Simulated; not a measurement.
BaPd₂As₂: geometry relaxation (part 1 of 2)

System: BaPd₂As₂ (I4/mmm, 5 atoms in the cell).
Method: DFT, PBE, plane waves, PAW, no spin polarisation.

The structure derives from a Materials Project entry.

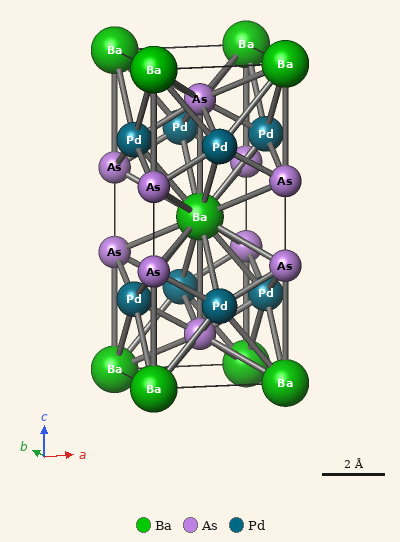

The input geometry (ball-and-stick view of the cell 2 times as large as that of the calculation, set on its symmetry axes, seen slightly off an axis).

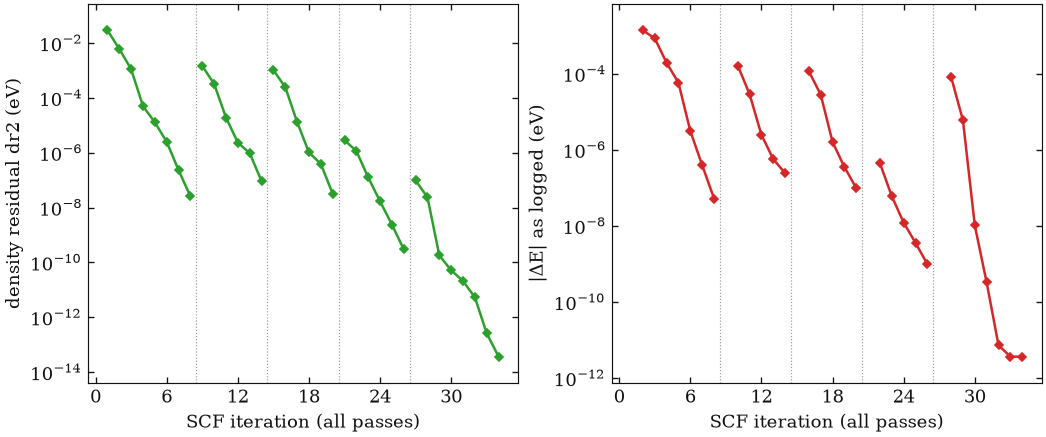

Convergence of the self-consistent field: density residual dr2 and size of the energy change against the SCF iteration. The dotted lines part the SCF passes of the relaxation: geometry steps, rejected trials and re-solves on a re-selected basis. The 5 passes take 6 to 8 iterations each, 34 in all.

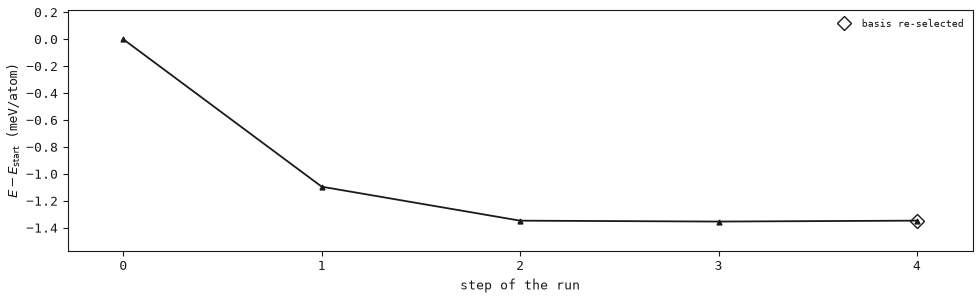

Progress of the relaxation, step by step (the first geometry is step 0 here and step 1 in the log).

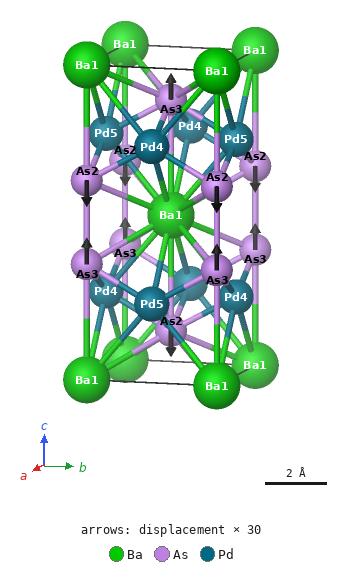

The starting structure with the displacements (without the part carried along by the change of the cell) as black arrows, magnified 30 times (ball-and-stick view of the cell 2 times as large as that of the calculation, set on its symmetry axes, seen slightly off an axis). The largest moves relative to the cell, 0.030 Å, are those of As2 and As3. Ba and Pd stay in place. The drawn cell changes at constant volume: a = b 4.481 → 4.497 Å (+0.4 %), c 10.536 → 10.461 Å (−0.7 %). Distances before and after: As2–As3 2.796 → 2.717 Å, As2–Pd4 2.559 → 2.576 Å, Ba1–Pd4 3.458 → 3.449 Å, Ba1–As2 3.463 → 3.458 Å. The space group stays I4/mmm (No. 139). After 3 geometry steps the energy has fallen by 1.4 meV per atom. The largest force component goes from 0.18 to 0.0023 eV/Å. Pressure: 2.69 GPa at the start and 2.08 GPa at the end. A last SCF at the same geometry on a re-selected plane-wave basis shifts the energy by +0.0 meV per atom. (Atoms are counted from 1 in the order of the input.)

These pictures come from the run below.

### The input
```yaml
crystal:
  lattice:
    - [-2.2406194913, 2.2406194913, 5.2680766436]
    - [2.2406194913, -2.2406194913, 5.2680766436]
    - [2.2406194913, 2.2406194913, -5.2680766436]
  atoms:
    - { symbol: Ba, position: [0.0, 0.0, 0.0] }
    - { symbol: As, position: [0.6326964367, 0.6326964367, 0.0] }
    - { symbol: As, position: [0.3673035633, 0.3673035633, 0.0] }
    - { symbol: Pd, position: [0.25, 0.75, 0.5] }
    - { symbol: Pd, position: [0.75, 0.25, 0.5] }
basis:
  ecutwfc: 420
kpoints:
  mp_grid: { grid: [4, 4, 4] }
hamiltonian:
  xc: pbe
scf:
  occupations: { method: fermi_dirac, width: 0.15 }
output:
  forces: true
  stress: true
  eigenvalues: true
  write_density: true
  write_potential: true
  elf: true
  volumetric_format: npy
relax:
  adjacent_minimum: "off"
  f_tol: 0.01
  max_steps: 30
  cell: { stress_tol: 0.1, fix: [volume] }
```

Launched with:
```bash
dft run input.yaml --threads 1 --pin off --max-ram 2560MiB --backend cpu --events-out ev --progress --plain --runs-dir out
```

### Output
```
band count auto-derived: 47 (N_el = 76.0; filled up to band 38; 46 by the electrons, moments and atoms)
Engine: dft, aarch64-unknown-linux-gnu
Pseudopotentials: kind: paw
Pseudopotential: Ba, paw, valence charge 10, recommended cutoff 420 eV (normal), Ba.paw
Pseudopotential: As, paw, valence charge 15, recommended cutoff 420 eV (normal), As.paw
Pseudopotential: Pd, paw, valence charge 18, recommended cutoff 420 eV (normal), Pd.paw
Functional definition: PBE
  parameter kappa = 0.804
  parameter beta = 0.06672455060314922
  exchange = pbe_x(kappa = kappa, mu = beta*pi^2/3)
  correlation = pbe_c(beta = beta)
Crystal: 5 atoms, lattice volume = 105.791 Å³
Basis set: ecut = 420 eV, 2081 PW (Γ), exchange–correlation on 90×90×90 points (8 copies of the dense FFT grid, shifted against one another)
Bands: 47, of which v1, the nominal top of the filled ones, is band 38 counted from 1 (37 counted from 0)
Symmetry: 16 space group operations
Space group: I4/mmm (ITA 139), of the structure as read, at distance tolerance 4.7e-5 Å
k-points: 13 of 64
Non-local potential: Ba, projectors of the file, l = 0: 3, l = 1: 2, l = 2: 2, l = 3: 2
Non-local potential: As, projectors of the file, l = 0: 2, l = 1: 2, l = 2: 3, l = 3: 1
Non-local potential: Pd, projectors of the file, l = 0: 2, l = 1: 2, l = 2: 2, l = 3: 1
PAW form: soft (Blöchl's): semilocal exchange-correlation on the pseudo side does not see the compensation charge
PAW one-centre angular grid: Ba, 194 points (default); XC on 64 Gauss nodes
PAW one-centre angular grid: As, 590 points (default); XC on 64 Gauss nodes
PAW one-centre angular grid: Pd, 590 points (default); XC on 64 Gauss nodes
Initial density: superposition of atomic densities (neutral atoms: chi_scale 0, normalization atom), corrected by the library's trained network
Initial wavefunctions: pseudopotential atomic-orbital guess
Functional: x = pbe(κ = 0.804, μ = 0.2195149727645171), c = pbe(β = 0.06672455060314922)
SCF iter   1: F=—  HF=-29611.411435 eV  |F-HF|=—  |Δ(HF+E_count)|=         —  Δρ=3.64e-3  dr2=2.89e-2  ethr=1.77e-3  ⟨swp⟩=7.8  Hψ=2539  notcnv=0  defer=2
preconditioner: auto → Kerker (q_TF=auto, 2.582 Å⁻¹)  [metal: Δε(μ)=0.151 eV  Ē_g=9.217 eV  σ=0.150 eV  W_gap=0.23  n_scr=32 (ndim 8)  ℏωp=22.3 eV  f_vac=0.001  D(μ)=2.09/eV (n_scr^D=10)]
SCF iter   2: F=—  HF=-29611.410063 eV  |F-HF|=—  |Δ(HF+E_count)|=   1.37e-3  Δρ=1.61e-3  dr2=6.08e-3  ethr=3.81e-5  ⟨swp⟩=2.0  Hψ=846  notcnv=0  defer=2
SCF iter   3: F=—  HF=-29611.409222 eV  |F-HF|=—  |Δ(HF+E_count)|=   8.41e-4  Δρ=5.82e-4  dr2=1.10e-3  ethr=8.01e-6  ⟨swp⟩=2.0  Hψ=773  notcnv=0  defer=2
SCF iter   4: F=—  HF=-29611.409031 eV  |F-HF|=—  |Δ(HF+E_count)|=   1.91e-4  Δρ=1.65e-4  dr2=4.95e-5  ethr=1.45e-6  ⟨swp⟩=2.0  Hψ=867  notcnv=0  defer=2
SCF iter   5: F=—  HF=-29611.409088 eV  |F-HF|=—  |Δ(HF+E_count)|=   5.72e-5  Δρ=7.33e-5  dr2=1.28e-5  ethr=6.52e-8  ⟨swp⟩=2.1  Hψ=1068  notcnv=0  defer=2
SCF iter   6: F=—  HF=-29611.409085 eV  |F-HF|=—  |Δ(HF+E_count)|=   3.08e-6  Δρ=2.82e-5  dr2=2.47e-6  ethr=1.69e-8  ⟨swp⟩=2.0  Hψ=972  notcnv=0  defer=2
SCF iter   7: F=—  HF=-29611.409085 eV  |F-HF|=—  |Δ(HF+E_count)|=   3.92e-7  Δρ=8.50e-6  dr2=2.30e-7  ethr=3.25e-9  ⟨swp⟩=2.1  Hψ=940  notcnv=0  defer=2
SCF iter   8: F=-29611.409085 eV  HF=-29611.409085 eV  |F-HF|=1.41e-8  |Δ(HF+E_count)|=   5.22e-8  Δρ=3.24e-6  dr2=2.53e-8  ethr=1.32e-10  ⟨swp⟩=12.1  Hψ=4469  notcnv=0
SCF 1 converged in 8 iterations: F = -29611.409085 eV  dr2 = 2.53e-8
  greatest PAW one-centre occupation: 0.999 electrons in one spin orbital (limit 2), on the As atom at site 2 (counted from 0), in its partial waves of l = 2
relax step   1: F+E_penalty+E_count = -29611.40908486 eV  Δ(F+E_penalty+E_count) = +0.000e0 eV  max|allowed force component| = 1.817e-1 eV/Å  Δτ_max = 0.0000 Å  P = +2.694 GPa  Ω = 105.791 Å³  fix = [volume]  reactions: volume +2.694 GPa  (8 SCF iters, dr2 threshold 1.00e-7 eV, accepted)
Initial density: handed on by an earlier stage of this run
Initial wavefunctions: those handed on with the density
iter 1 solved again at ethr=2.03e-6 eV; its pass at ethr=3.10e-3 eV (dr2=1.54e-3 eV) is discarded
SCF iter   1: F=—  HF=-29611.414695 eV  |F-HF|=—  |Δ(HF+E_count)|=         —  Δρ=1.37e-3  dr2=1.46e-3  ethr=2.03e-6  ⟨swp⟩=2.2  Hψ=2711  notcnv=0
preconditioner: auto → Kerker (q_TF=auto, 2.582 Å⁻¹)  [metal: Δε(μ)=0.189 eV  Ē_g=9.180 eV  σ=0.150 eV  W_gap=0.29  n_scr=32 (ndim 8)  ℏωp=22.3 eV  f_vac=0.001  D(μ)=2.06/eV (n_scr^D=10)]
SCF iter   2: F=—  HF=-29611.414532 eV  |F-HF|=—  |Δ(HF+E_count)|=   1.63e-4  Δρ=6.86e-4  dr2=3.22e-4  ethr=1.92e-6  ⟨swp⟩=1.3  Hψ=617  notcnv=0
SCF iter   3: F=—  HF=-29611.414560 eV  |F-HF|=—  |Δ(HF+E_count)|=   2.87e-5  Δρ=1.26e-4  dr2=1.91e-5  ethr=4.24e-7  ⟨swp⟩=2.1  Hψ=1043  notcnv=0
SCF iter   4: F=—  HF=-29611.414558 eV  |F-HF|=—  |Δ(HF+E_count)|=   2.45e-6  Δρ=2.94e-5  dr2=2.33e-6  ethr=2.51e-8  ⟨swp⟩=2.0  Hψ=1020  notcnv=0
SCF iter   5: F=—  HF=-29611.414557 eV  |F-HF|=—  |Δ(HF+E_count)|=   5.64e-7  Δρ=1.61e-5  dr2=9.62e-7  ethr=3.07e-9  ⟨swp⟩=2.0  Hψ=860  notcnv=0
SCF iter   6: F=-29611.414557 eV  HF=-29611.414557 eV  |F-HF|=6.05e-8  |Δ(HF+E_count)|=   2.40e-7  Δρ=5.99e-6  dr2=9.22e-8  ethr=6.58e-10  ⟨swp⟩=11.2  Hψ=4733  notcnv=0
SCF 2 converged in 6 iterations: F = -29611.414557 eV  dr2 = 9.22e-8
relax step   2: F+E_penalty+E_count = -29611.41455713 eV  Δ(F+E_penalty+E_count) = -5.472e-3 eV  max|allowed force component| = 6.414e-2 eV/Å  Δτ_max = 0.0197 Å  P = +2.308 GPa  Ω = 105.791 Å³  energy of the carried Pulay correction = -1.010e-17 eV  fix = [volume]  reactions: volume +2.308 GPa  (6 SCF iters, dr2 threshold 5.00e-7 eV, accepted)
iter 1 solved again at ethr=1.57e-6 eV; its pass at ethr=3.10e-3 eV (dr2=1.20e-3 eV) is discarded
SCF iter   1: F=—  HF=-29611.415906 eV  |F-HF|=—  |Δ(HF+E_count)|=         —  Δρ=1.00e-3  dr2=1.02e-3  ethr=1.57e-6  ⟨swp⟩=2.8  Hψ=2778  notcnv=0
preconditioner: auto → Kerker (q_TF=auto, 2.582 Å⁻¹)  [metal: Δε(μ)=0.196 eV  Ē_g=9.169 eV  σ=0.150 eV  W_gap=0.30  n_scr=32 (ndim 8)  ℏωp=22.3 eV  f_vac=0.001  D(μ)=2.03/eV (n_scr^D=10)]
SCF iter   2: F=—  HF=-29611.415792 eV  |F-HF|=—  |Δ(HF+E_count)|=   1.15e-4  Δρ=5.05e-4  dr2=2.46e-4  ethr=1.34e-6  ⟨swp⟩=1.5  Hψ=627  notcnv=0
SCF iter   3: F=—  HF=-29611.415820 eV  |F-HF|=—  |Δ(HF+E_count)|=   2.80e-5  Δρ=9.20e-5  dr2=1.32e-5  ethr=3.24e-7  ⟨swp⟩=2.2  Hψ=1040  notcnv=0
SCF iter   4: F=—  HF=-29611.415818 eV  |F-HF|=—  |Δ(HF+E_count)|=   1.59e-6  Δρ=2.29e-5  dr2=1.02e-6  ethr=1.73e-8  ⟨swp⟩=2.0  Hψ=1070  notcnv=0
SCF iter   5: F=—  HF=-29611.415818 eV  |F-HF|=—  |Δ(HF+E_count)|=   3.50e-7  Δρ=1.29e-5  dr2=3.91e-7  ethr=1.34e-9  ⟨swp⟩=2.0  Hψ=925  notcnv=0
SCF iter   6: F=-29611.415818 eV  HF=-29611.415818 eV  |F-HF|=1.39e-8  |Δ(HF+E_count)|=   9.76e-8  Δρ=4.39e-6  dr2=3.21e-8  ethr=3.38e-10  ⟨swp⟩=10.8  Hψ=4577  notcnv=0
SCF 3 converged in 6 iterations: F = -29611.415818 eV  dr2 = 3.21e-8
relax step   3: F+E_penalty+E_count = -29611.41581760 eV  Δ(F+E_penalty+E_count) = -1.260e-3 eV  max|allowed force component| = 1.226e-2 eV/Å  Δτ_max = 0.0119 Å  P = +2.063 GPa  Ω = 105.791 Å³  fix = [volume]  reactions: volume +2.063 GPa  (6 SCF iters, dr2 threshold 2.57e-7 eV, accepted)
iter 1 solved again at ethr=6.20e-9 eV; its pass at ethr=3.10e-3 eV (dr2=4.71e-6 eV) is discarded
SCF iter   1: F=—  HF=-29611.415852 eV  |F-HF|=—  |Δ(HF+E_count)|=         —  Δρ=8.33e-5  dr2=2.86e-6  ethr=6.20e-9  ⟨swp⟩=3.1  Hψ=3097  notcnv=0
preconditioner: auto → Kerker (q_TF=auto, 2.582 Å⁻¹)  [metal: Δε(μ)=0.192 eV  Ē_g=9.166 eV  σ=0.150 eV  W_gap=0.29  n_scr=32 (ndim 8)  ℏωp=22.3 eV  f_vac=0.001  D(μ)=2.03/eV (n_scr^D=10)]
SCF iter   2: F=—  HF=-29611.415851 eV  |F-HF|=—  |Δ(HF+E_count)|=   4.39e-7  Δρ=4.65e-5  dr2=1.15e-6  ethr=3.76e-9  ⟨swp⟩=1.2  Hψ=613  notcnv=0
SCF iter   3: F=—  HF=-29611.415851 eV  |F-HF|=—  |Δ(HF+E_count)|=   5.94e-8  Δρ=6.89e-6  dr2=1.25e-7  ethr=1.51e-9  ⟨swp⟩=2.1  Hψ=876  notcnv=0
SCF iter   4: F=—  HF=-29611.415851 eV  |F-HF|=—  |Δ(HF+E_count)|=   1.21e-8  Δρ=2.46e-6  dr2=1.67e-8  ethr=1.65e-10  ⟨swp⟩=2.2  Hψ=1036  notcnv=0
iter 5 did not close the SCF: its close was put off for the readings that it lacked (scf_convergence_deferred on its scf_iter line)
SCF iter   5: F=-29611.415851 eV  HF=-29611.415851 eV  |F-HF|=2.47e-9  |Δ(HF+E_count)|=   3.55e-9  Δρ=9.86e-7  dr2=2.39e-9  ethr=2.19e-11  ⟨swp⟩=2.0  Hψ=1045  notcnv=0
SCF iter   6: F=-29611.415851 eV  HF=-29611.415851 eV  |F-HF|=5.82e-11  |Δ(HF+E_count)|=  9.82e-10  Δρ=5.02e-7  dr2=2.96e-10  ethr=3.15e-12  ⟨swp⟩=5.7  Hψ=3487  notcnv=0
SCF 4 converged in 6 iterations: F = -29611.415851 eV  dr2 = 2.96e-10
```

Time and hardware: a run of the PBE fixed-volume relaxation behind this (5 atoms in its input) needed 12 s of wall time on one thread of Intel Xeon 6975P-C (Granite Rapids), with a peak memory of 0.49 GiB. The host was shared, so the time is rough. The program was a development build.
